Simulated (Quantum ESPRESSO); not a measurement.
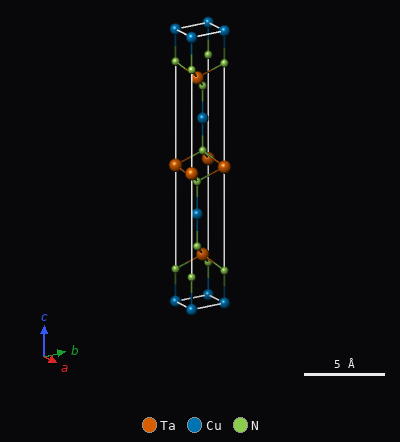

The input geometry (ball-and-stick view of the cell 3 times as large as that of the calculation, set on its symmetry axes, seen slightly off an axis). An atom can appear more than once, as a periodic image.

**Band-structure run of TaCuN2 (part 1 of 2)**

System: TaCuN2 (R-3m, 4 atoms in the cell).
Method: Kohn-Sham DFT of a periodic cell, r2SCAN, SG15 PBE 1.2, no spin polarisation (Quantum ESPRESSO 7.5).

The structure derives from an entry of the Crystallography Open Database.

## Log
```
This program is part of the open-source Quantum ESPRESSO suite
     for quantum simulation of materials; please cite
         "P. Giannozzi et al., J. Phys.:Condens. Matter 21 395502 (2009);
         "P. Giannozzi et al., J. Phys.:Condens. Matter 29 465901 (2017);
         "P. Giannozzi et al., J. Chem. Phys. 152 154105 (2020);
          URL
     in publications or presentations arising from this work. More details at

     IMPORTANT: XC functional enforced from input :
     Exchange-correlation= R2SCAN
                           (   0   0   0   0   0 497 498)
     Any further DFT definition will be discarded
     Please, verify this is what you really want

     K-points division:     npool     =       2
     Subspace diagonalization in iterative solution of the eigenvalue problem:
     a serial algorithm will be used

     --------------------
     sticks:   dense  smooth     PW     G-vecs:    dense   smooth      PW
     Min         925     925    278                18689    18689    3093
     Max         926     926    279                18690    18690    3094
     Sum        1851    1851    557                37379    37379    6187

     Using Slab Decomposition

     bravais-lattice index     =            0
     lattice parameter (alat)  =       8.0000  a.u.
     unit-cell volume          =     334.0833 (a.u.)^3
     number of atoms/cell      =            4
     number of atomic types    =            3
     number of electrons       =        56.00
     number of Kohn-Sham states=           38
     kinetic-energy cutoff     =      88.0000  Ry
     charge density cutoff     =     352.0000  Ry
     scf convergence threshold =      1.0E-08
     mixing beta               =       0.5000
     number of iterations used =            8  plain     mixing
     Exchange-correlation= R2SCAN
                           (   0   0   0   0   0 497 498)

     celldm(1)=   8.000000  celldm(2)=   0.000000  celldm(3)=   0.000000
     celldm(4)=   0.000000  celldm(5)=   0.000000  celldm(6)=   0.000000

     crystal axes: (cart. coord. in units of alat)
               a(1) = (   0.370386   0.213843   1.373044 )
               a(2) = (  -0.370386   0.213843   1.373044 )
               a(3) = (   0.000000  -0.427685   1.373044 )

     reciprocal axes: (cart. coord. in units 2 pi/alat)
               b(1) = (  1.349942  0.779389  0.242770 )
               b(2) = ( -1.349942  0.779389  0.242770 )
               b(3) = (  0.000000 -1.558779  0.242770 )

     PseudoPot. # 1 for Ta read from file:
     Ta_ONCV_PBE-1.2.upf
     Pseudo is Norm-conserving, Zval = 27.0
     Generated using ONCVPSP code by D. R. Hamann
     Using radial grid of  602 points,  8 beta functions with:
                l(1) =   0
                l(2) =   0
                l(3) =   1
                l(4) =   1
                l(5) =   2
                l(6) =   2
                l(7) =   3
                l(8) =   3

     PseudoPot. # 2 for Cu read from file:
     Cu_ONCV_PBE-1.2.upf
     Pseudo is Norm-conserving, Zval = 19.0
     Generated using ONCVPSP code by D. R. Hamann
     Using radial grid of  602 points,  6 beta functions with:
                l(1) =   0
                l(2) =   0
                l(3) =   1
                l(4) =   1
                l(5) =   2
                l(6) =   2

     PseudoPot. # 3 for N  read from file:
     N_ONCV_PBE-1.2.upf
     Pseudo is Norm-conserving, Zval =  5.0
     Generated using ONCVPSP code by D. R. Hamann
     Using radial grid of  602 points,  4 beta functions with:
                l(1) =   0
                l(2) =   0
                l(3) =   1
                l(4) =   1

     atomic species   valence    mass     pseudopotential
     Ta               27.00   180.94790     Ta( 1.00)
     Cu               19.00    63.54600     Cu( 1.00)
     N                 5.00    14.00700     N ( 1.00)

     No symmetry found

   Cartesian axes

     site n.     atom                  positions (alat units)
         1        Ta     tau(   1) = (   0.0000000   0.0000000   2.0595653  )
         2        Cu     tau(   2) = (   0.0000000   0.0000000   0.0000000  )
         3        N      tau(   3) = (  -0.0000000   0.0000000   3.6289540  )
         4        N      tau(   4) = (   0.0000000  -0.0000000   0.4901765  )

     number of k points=    36  Fermi-Dirac smearing, width (Ry)=  0.0037
                       cart. coord. in units 2pi/alat
        k(    1) = (   0.0000000   0.0000000   0.0000000), wk =   0.0312500
        k(    2) = (   0.0000000  -0.3896946   0.0606924), wk =   0.0625000
        k(    3) = (   0.0000000   0.7793893  -0.1213848), wk =   0.0312500
        k(    4) = (  -0.3374855   0.1948473   0.0606924), wk =   0.0625000
        k(    5) = (  -0.3374855  -0.1948473   0.1213848), wk =   0.0625000
        k(    6) = (  -0.3374855   0.9742366  -0.0606924), wk =   0.0625000
        k(    7) = (  -0.3374855   0.5845420   0.0000000), wk =   0.0625000
        k(    8) = (   0.6749709  -0.3896946  -0.1213848), wk =   0.0312500
        k(    9) = (   0.6749709  -0.7793893  -0.0606924), wk =   0.0625000
        k(   10) = (   0.6749709   0.3896946  -0.2427697), wk =   0.0312500
        k(   11) = (   0.3374855   0.1948473   0.0606924), wk =   0.0625000
        k(   12) = (   0.3374855  -0.1948473   0.1213848), wk =   0.0625000
        k(   13) = (   0.3374855   0.9742366  -0.0606924), wk =   0.0625000
        k(   14) = (   0.3374855   0.5845420   0.0000000), wk =   0.0625000
        k(   15) = (   0.0000000   0.3896946   0.1213848), wk =   0.0625000
        k(   16) = (   0.0000000   0.0000000   0.1820773), wk =   0.0625000
        k(   17) = (   0.0000000   1.1690839   0.0000000), wk =   0.0625000
        k(   18) = (   0.0000000   0.7793893   0.0606924), wk =   0.0625000
        k(   19) = (   1.0124564  -0.1948473  -0.0606924), wk =   0.0625000
        k(   20) = (   1.0124564  -0.5845420   0.0000000), wk =   0.0625000
        k(   21) = (   1.0124564   0.5845420  -0.1820773), wk =   0.0625000
        k(   22) = (   1.0124564   0.1948473  -0.1213848), wk =   0.0625000
        k(   23) = (   0.6749709   0.0000000   0.0000000), wk =   0.0625000
        k(   24) = (   0.6749709  -0.3896946   0.0606924), wk =   0.0625000
        k(   25) = (   0.6749709   0.7793893  -0.1213848), wk =   0.0625000
        k(   26) = (   0.6749709   0.3896946  -0.0606924), wk =   0.0625000
        k(   27) = (  -0.6749709  -0.3896946  -0.1213848), wk =   0.0312500
        k(   28) = (  -0.6749709  -0.7793893  -0.0606924), wk =   0.0625000
        k(   29) = (  -0.6749709   0.3896946  -0.2427697), wk =   0.0312500
        k(   30) = (  -1.0124564  -0.1948473  -0.0606924), wk =   0.0625000
        k(   31) = (  -1.0124564  -0.5845420   0.0000000), wk =   0.0625000
        k(   32) = (  -1.0124564   0.5845420  -0.1820773), wk =   0.0625000
        k(   33) = (  -1.0124564   0.1948473  -0.1213848), wk =   0.0625000
        k(   34) = (   0.0000000  -0.7793893  -0.2427697), wk =   0.0312500
        k(   35) = (   0.0000000  -1.1690839  -0.1820773), wk =   0.0625000
        k(   36) = (   0.0000000   0.0000000  -0.3641545), wk =   0.0312500

     Dense  grid:    37379 G-vectors     FFT dimensions: (  72,  72,  72)

     WARNING: libxc functional with ID  497 depends
      on external parameters: check the user_guide of
      QE if you need to modify them or to check their
      default values.

     WARNING: libxc functional with ID  498 depends
      on external parameters: check the user_guide of
      QE if you need to modify them or to check their
      default values.

     Initial potential from superposition of free atoms

     starting charge      55.8788, renormalised to      56.0000
     Starting wfcs are random

     Self-consistent Calculation

     iteration #  1     ecut=    88.00 Ry     beta= 0.50
     Davidson diagonalization with overlap
     ethr =  1.00E-02,  avg # of iterations = 11.2

     total energy              =    -899.85703293 Ry
     estimated scf accuracy    <     260.86672004 Ry

     iteration #  2     ecut=    88.00 Ry     beta= 0.50
     Davidson diagonalization with overlap
     ethr =  1.00E-02,  avg # of iterations =  1.2

     total energy              =    -900.21425668 Ry
     estimated scf accuracy    <      72.73843718 Ry

     iteration #  3     ecut=    88.00 Ry     beta= 0.50
     Davidson diagonalization with overlap
     ethr =  1.00E-02,  avg # of iterations =  2.0

     total energy              =    -900.26631181 Ry
     estimated scf accuracy    <       5.98506035 Ry

     iteration #  4     ecut=    88.00 Ry     beta= 0.50
     Davidson diagonalization with overlap
     ethr =  1.00E-02,  avg # of iterations =  1.0

     total energy              =    -900.50493504 Ry
     estimated scf accuracy    <       0.20888111 Ry

     iteration #  5     ecut=    88.00 Ry     beta= 0.50
     Davidson diagonalization with overlap
     ethr =  3.73E-04,  avg # of iterations =  1.1

     total energy              =    -900.50983690 Ry
     estimated scf accuracy    <       0.01413182 Ry

     iteration #  6     ecut=    88.00 Ry     beta= 0.50
     Davidson diagonalization with overlap
     ethr =  2.52E-05,  avg # of iterations =  4.2

     total energy              =    -900.51185160 Ry
     estimated scf accuracy    <       0.02567648 Ry

     iteration #  7     ecut=    88.00 Ry     beta= 0.50
     Davidson diagonalization with overlap
     ethr =  2.52E-05,  avg # of iterations =  1.0

     total energy              =    -900.51140848 Ry
     estimated scf accuracy    <       0.01326316 Ry

     iteration #  8     ecut=    88.00 Ry     beta= 0.50
     Davidson diagonalization with overlap
     ethr =  2.37E-05,  avg # of iterations =  1.0

     total energy              =    -900.51156940 Ry
     estimated scf accuracy    <       0.00054210 Ry

     iteration #  9     ecut=    88.00 Ry     beta= 0.50
     Davidson diagonalization with overlap
     ethr =  9.68E-07,  avg # of iterations =  1.4

     total energy              =    -900.51159653 Ry
     estimated scf accuracy    <       0.00005027 Ry

     iteration # 10     ecut=    88.00 Ry     beta= 0.50
     Davidson diagonalization with overlap
     ethr =  8.98E-08,  avg # of iterations =  1.0

     total energy              =    -900.51159661 Ry
     estimated scf accuracy    <       0.00002107 Ry

     iteration # 11     ecut=    88.00 Ry     beta= 0.50
     Davidson diagonalization with overlap
     ethr =  3.76E-08,  avg # of iterations =  1.0

     total energy              =    -900.51159716 Ry
     estimated scf accuracy    <       0.00000337 Ry

     iteration # 12     ecut=    88.00 Ry     beta= 0.50
     Davidson diagonalization with overlap
     ethr =  6.02E-09,  avg # of iterations =  1.0

     total energy              =    -900.51159725 Ry
     estimated scf accuracy    <       0.00000070 Ry

     iteration # 13     ecut=    88.00 Ry     beta= 0.50
     Davidson diagonalization with overlap
     ethr =  1.24E-09,  avg # of iterations =  1.0

     total energy              =    -900.51159726 Ry
     estimated scf accuracy    <       0.00000040 Ry

     iteration # 14     ecut=    88.00 Ry     beta= 0.50
     Davidson diagonalization with overlap
     ethr =  7.09E-10,  avg # of iterations =  1.0

     total energy              =    -900.51159726 Ry
     estimated scf accuracy    <       0.00000002 Ry

     iteration # 15     ecut=    88.00 Ry     beta= 0.50
     Davidson diagonalization with overlap
     ethr =  2.74E-11,  avg # of iterations =  1.0

     End of self-consistent calculation

          k = 0.0000 0.0000 0.0000 (  4683 PWs)   bands (ev):

   -98.5693 -54.9734 -54.7696 -54.7696 -53.4058 -19.8878 -19.5168 -19.5168
    -2.8301  -2.6959  -2.6792  -2.6792  -2.6051  -2.6051  -2.5001  -0.8967
     3.2191   9.5196  10.0332  10.0332  13.5596  14.4209  14.7621  14.7621
    14.9941  14.9941  16.3517  16.3517  18.3431  18.3520  18.3520  21.4648
    25.3147  27.7965  27.7965  28.0378  29.1576  33.1213

          k = 0.0000-0.3897 0.0607 (  4646 PWs)   bands (ev):

   -98.5691 -54.9731 -54.7724 -54.7703 -53.3859 -19.8982 -19.8252 -19.5964
    -2.7967  -2.7089  -2.6806  -2.6517  -2.6179  -2.5921  -2.5250   0.3828
     2.2099  10.3142  10.6531  11.0669  12.8904  14.2085  14.5157  14.6876
    14.9450  14.9960  15.2214  15.9163  18.8687  19.6180  20.2332  21.1808
    23.9996  26.6664  26.6803  27.7196  29.7448  30.1933

          k = 0.0000 0.7794-0.1214 (  4658 PWs)   bands (ev):

   -98.5689 -54.9728 -54.7751 -54.7711 -53.3660 -20.2514 -19.7654 -19.6747
    -2.7730  -2.7231  -2.6832  -2.6354  -2.5791  -2.5634  -2.5461   0.7518
     2.6087   9.3986  11.9559  12.1139  13.3012  13.6367  14.0297  14.2535
    15.2545  15.5716  15.6156  16.4071  18.0186  20.1010  20.1136  20.9605
    22.4261  26.3501  26.5451  27.3039  29.1020  29.3436

          k =-0.3375 0.1948 0.0607 (  4646 PWs)   bands (ev):

   -98.5691 -54.9731 -54.7724 -54.7703 -53.3859 -19.8982 -19.8252 -19.5964
    -2.7967  -2.7089  -2.6806  -2.6517  -2.6179  -2.5921  -2.5250   0.3828
     2.2099  10.3142  10.6531  11.0669  12.8904  14.2085  14.5157  14.6876
    14.9450  14.9960  15.2214  15.9163  18.8687  19.6180  20.2332  21.1808
    23.9996  26.6664  26.6803  27.7196  29.7448  30.1933

          k =-0.3375-0.1948 0.1214 (  4658 PWs)   bands (ev):

   -98.5691 -54.9731 -54.7724 -54.7703 -53.3859 -19.8982 -19.8253 -19.5964
    -2.7967  -2.7088  -2.6806  -2.6517  -2.6178  -2.5921  -2.5250   0.3777
     2.2176   9.9619  11.0536  11.1353  12.8903  14.2226  14.5868  14.6696
    14.8904  15.0035  15.1775  15.7584  18.5927  20.0492  20.1808  21.0237
    24.4095  26.5875  26.7392  26.9180  29.9988  30.6529

          k =-0.3375 0.9742-0.0607 (  4668 PWs)   bands (ev):

   -98.5689 -54.9728 -54.7741 -54.7721 -53.3660 -20.1119 -19.8275 -19.7639
    -2.7682  -2.7149  -2.6941  -2.6209  -2.6035  -2.5680  -2.5508   1.5302
     1.7748  10.6456  10.8613  12.1896  12.6607  13.6099  14.4014  14.6673
    14.8603  15.0756  15.4967  16.3576  18.6182  19.5116  20.3655  21.6217
    23.6200  25.1116  25.4852  26.5667  28.3777  30.4495

          k =-0.3375 0.5845 0.0000 (  4669 PWs)   bands (ev):

   -98.5689 -54.9728 -54.7741 -54.7721 -53.3660 -20.1119 -19.8274 -19.7639
    -2.7682  -2.7149  -2.6941  -2.6212  -2.6034  -2.5680  -2.5508   1.5821
     1.7225  10.7600  10.8683  11.9892  12.5223  13.8179  14.3525  14.7184
    14.7623  15.0489  15.5944  16.3222  18.5919  19.7494  20.9280  21.2371
    23.4939  25.1942  25.6992  26.0193  27.4490  30.8194

          k = 0.6750-0.3897-0.1214 (  4658 PWs)   bands (ev):

   -98.5689 -54.9728 -54.7751 -54.7711 -53.3660 -20.2514 -19.7654 -19.6747
    -2.7730  -2.7231  -2.6832  -2.6354  -2.5791  -2.5634  -2.5461   0.7518
     2.6087   9.3986  11.9559  12.1139  13.3012  13.6367  14.0297  14.2535
    15.2545  15.5716  15.6156  16.4071  18.0186  20.1010  20.1136  20.9605
    22.4261  26.3501  26.5451  27.3039  29.1020  29.3436

          k = 0.6750-0.7794-0.0607 (  4668 PWs)   bands (ev):

   -98.5689 -54.9728 -54.7741 -54.7721 -53.3660 -20.1119 -19.8275 -19.7639
    -2.7682  -2.7149  -2.6941  -2.6209  -2.6035  -2.5680  -2.5508   1.5302
     1.7748  10.6456  10.8613  12.1896  12.6607  13.6099  14.4014  14.6673
    14.8603  15.0756  15.4967  16.3576  18.6182  19.5116  20.3655  21.6217
    23.6200  25.1116  25.4852  26.5667  28.3777  30.4495

          k = 0.6750 0.3897-0.2428 (  4682 PWs)   bands (ev):

   -98.5689 -54.9728 -54.7751 -54.7711 -53.3660 -20.2513 -19.7654 -19.6747
    -2.7729  -2.7231  -2.6832  -2.6348  -2.5790  -2.5634  -2.5461   0.6812
     2.7220   9.2237  11.8487  12.4238  12.8459  14.2156  14.6533  14.7987
    15.0416  15.0531  15.2548  15.8181  18.9088  19.8456  19.8489  20.1327
    22.9033  26.5122  26.8533  27.0012  28.1955  29.4073

          k = 0.3375 0.1948 0.0607 (  4646 PWs)   bands (ev):

   -98.5691 -54.9731 -54.7724 -54.7703 -53.3859 -19.8982 -19.8252 -19.5964
    -2.7967  -2.7089  -2.6806  -2.6517  -2.6179  -2.5921  -2.5250   0.3828
     2.2099  10.3142  10.6531  11.0669  12.8904  14.2085  14.5157  14.6876
    14.9450  14.9960  15.2214  15.9163  18.8687  19.6180  20.2332  21.1808
    23.9996  26.6664  26.6803  27.7196  29.7448  30.1933

          k = 0.3375-0.1948 0.1214 (  4658 PWs)   bands (ev):

   -98.5691 -54.9731 -54.7724 -54.7703 -53.3859 -19.8982 -19.8253 -19.5964
    -2.7967  -2.7088  -2.6806  -2.6517  -2.6178  -2.5921  -2.5250   0.3777
     2.2176   9.9619  11.0536  11.1353  12.8903  14.2226  14.5868  14.6696
    14.8904  15.0035  15.1775  15.7584  18.5927  20.0492  20.1808  21.0237
    24.4095  26.5875  26.7392  26.9180  29.9988  30.6529

          k = 0.3375 0.9742-0.0607 (  4668 PWs)   bands (ev):

   -98.5689 -54.9728 -54.7741 -54.7721 -53.3660 -20.1119 -19.8275 -19.7639
    -2.7682  -2.7149  -2.6941  -2.6209  -2.6035  -2.5680  -2.5508   1.5302
     1.7748  10.6456  10.8613  12.1896  12.6607  13.6099  14.4014  14.6673
    14.8603  15.0756  15.4967  16.3576  18.6182  19.5116  20.3655  21.6217
    23.6200  25.1116  25.4852  26.5667  28.3777  30.4495

          k = 0.3375 0.5845 0.0000 (  4669 PWs)   bands (ev):

   -98.5689 -54.9728 -54.7741 -54.7721 -53.3660 -20.1119 -19.8274 -19.7639
    -2.7682  -2.7149  -2.6941  -2.6212  -2.6034  -2.5680  -2.5508   1.5821
     1.7225  10.7600  10.8683  11.9892  12.5223  13.8179  14.3525  14.7184
    14.7623  15.0489  15.5944  16.3222  18.5919  19.7494  20.9280  21.2371
    23.4939  25.1942  25.6992  26.0193  27.4490  30.8194

          k = 0.0000 0.3897 0.1214 (  4658 PWs)   bands (ev):
```

The r2SCAN band structure behind this (4 atoms in its input) took 16 min of wall time on 4 MPI ranks of Arm Neoverse V1. The host was shared with other jobs.
